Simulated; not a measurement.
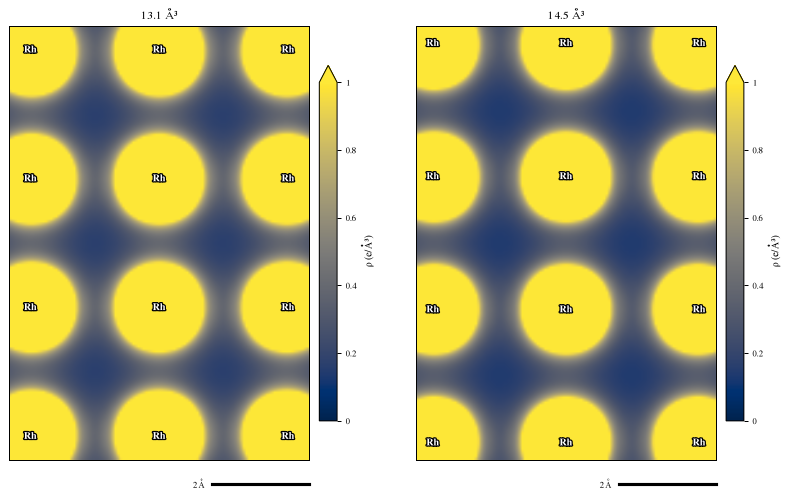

Rh. The valence electron density of cells scaled evenly to different volumes (given per atom above each panel), on the (101) plane of each (indices in the axes of the cell below), at one length scale and on one colour scale.

Theory: Kohn-Sham DFT of a periodic cell, HSE06, built-in PAW.

Core electrons are frozen (PAW), and the valence fields are smoothed inside the atomic spheres.

The largest cell:

```
Rh
1.0
     0.00000    1.93507    1.93507
     1.93507    0.00000    1.93507
     1.93507    1.93507    0.00000
Rh
1
Direct
  0.00000 0.00000 0.00000
```

| volume (Å³/atom) | Rh–Rh contact in the plane (Å) | ρ at its midpoint (e/Å³) | pressure (GPa) | 
| --- | --- | --- | --- |
| 13.12 | 2.648 | 0.386 | 9.4 | 
| 13.67 | 2.684 | ? | ? | 
| 14.49 | 2.737 | 0.325 | −16.8 | 

Estimate the missing row, and compare with the calculation.

Over the known rows ln ρ falls by 1.93 per Å of Rh–Rh distance (the line through the two), which gives 0.360 e/Å³ at 2.684 Å; the calculation gives 0.360 e/Å³. For the pressure, a straight line in volume between the neighbouring rows gives −1.1 GPa; the calculation gives −3.1, lower because pressure rises ever faster on compression.

Timing: 3 timed runs behind this (HSE06 single point) took 16 to 33 s of wall time each, on one NVIDIA H100 GPU, with 2 threads of AMD EPYC 7R13 (Zen 3). The hosts were shared, so the times are rough. The program was a development build.
